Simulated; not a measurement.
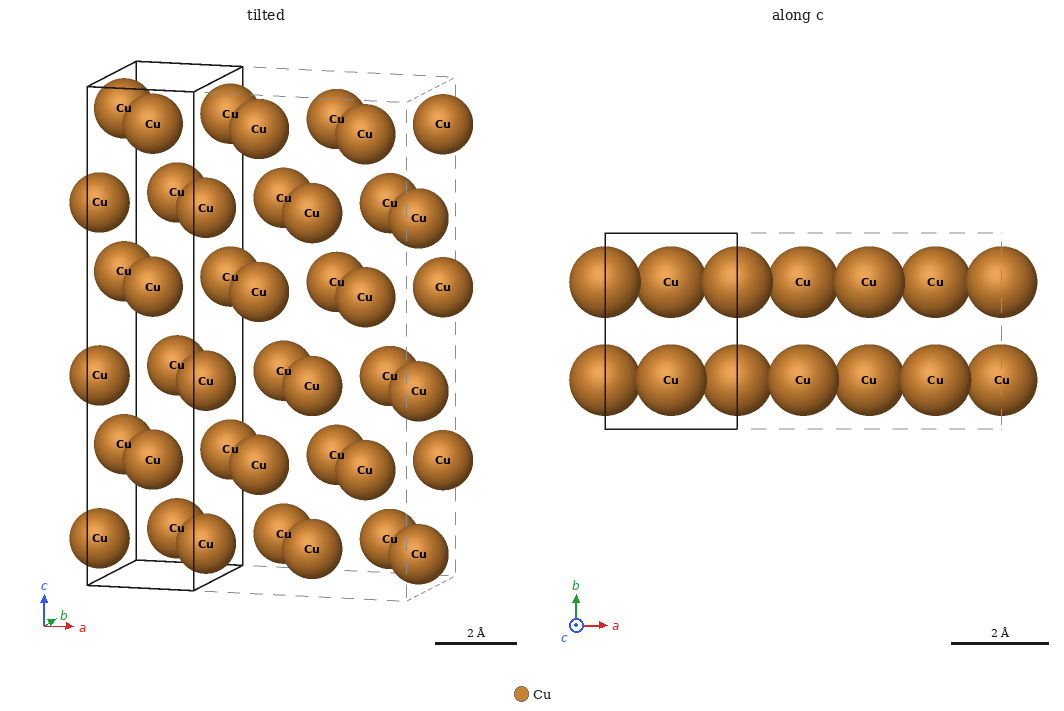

This spheres-only model is shown slightly off an axis and along the c axis. The drawing covers 3×1×1 cells, and the solid lines enclose one conventional unit cell.

Cu, space group Cmme (No. 67), a = 2.75 Å, b = 4.08 Å, c = 12.49 Å, α = 90.00°, β = 90.00°, γ = 90.00°.

Setup: DFT PBEsol, scalar-relativistic, plane waves, PAW; a basis cut at 420 eV, k-points about 0.14 Å⁻¹ apart, Gaussian smearing of 0.15 eV, no spin polarisation.

**Predict the gap.**

No gap: in this calculation bands cross the Fermi level.

**Under what pressure is the structure?**

The computed pressure is -3.6 GPa (stretched: it would shrink).

The initial geometry was a structure listed in the Materials Project. The crystal was then opened or pressed together across a cut. It went into a calculation with the program.

Timing: the PBEsol single point behind this (6 atoms in its input) took 28 s of wall time on 2 threads of Intel Xeon Platinum 8559C (Emerald Rapids), with a peak memory of 1.3 GiB. The host was shared, so the time is rough. The program was a development build.
